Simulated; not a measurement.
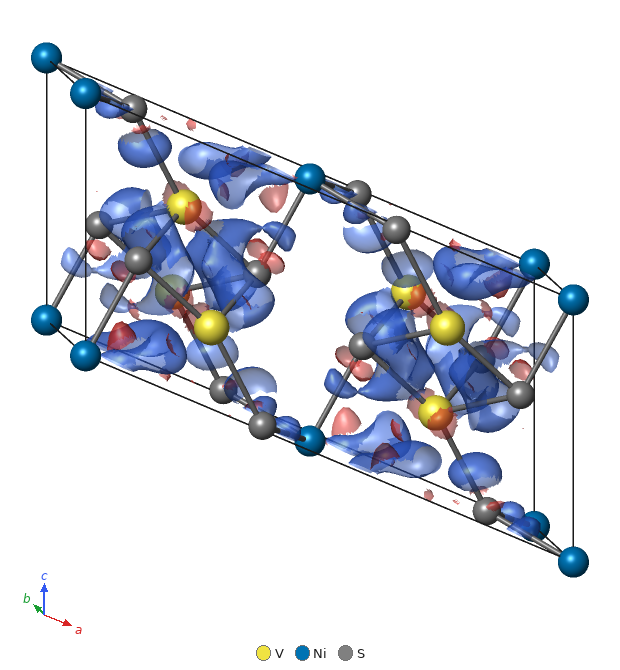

V2NiS4. Deformation density (self-consistent density less superposed neutral spherical atoms): blue surfaces at +0.04 and red ones at −0.04 e/Å³, in the conventional cell seen slightly off an axis (the regions close to the nuclei are left out). Cores are masked to 0.9 Å (V), 0.8 Å (Ni) and 0.7 Å (S).

Space group C2/m; computed without spin polarisation. The cell comes from a database of computed structures, not from a measurement.

Level of theory: DFT PBE, scalar-relativistic, plane waves, PAW.

Core electrons are frozen (PAW), so the fields are smoothed inside the atomic spheres.

Where does charge go when the atoms form this crystal?

Answer. S–V (2.29 Å): Δρ is +0.11 e/Å³ at the midpoint, with a peak of 0.12 e/Å³ 0.9 Å from S: bond charge of a polar bond. Ni–S (2.36 Å): Δρ is +0.05 e/Å³ at the midpoint. V–V (2.82 Å): Δρ is +0.04 e/Å³ at the midpoint. Ni–V (2.85 Å): Δρ is −0.005 e/Å³ at the midpoint. Over the whole cell, outside the masked cores, the largest gain, 0.13 e/Å³, lies 0.9 Å from a sulfur nucleus and 1.4 Å from a vanadium one, and the largest loss lies at the edge of the masked core of S. The rearranged charge, half the integral of |Δρ|, is about 0.19 e an atom. Bader charges: V +1.33, Ni +0.57 and S −0.81 e.

Metal or insulator at this level?

Answer. It is a metal at this level of theory.

Cost of the run: 47 s on 2 threads of AMD EPYC 7R43 64-Core Processor (Zen 3) (shared host), peak memory 0.65 GiB.
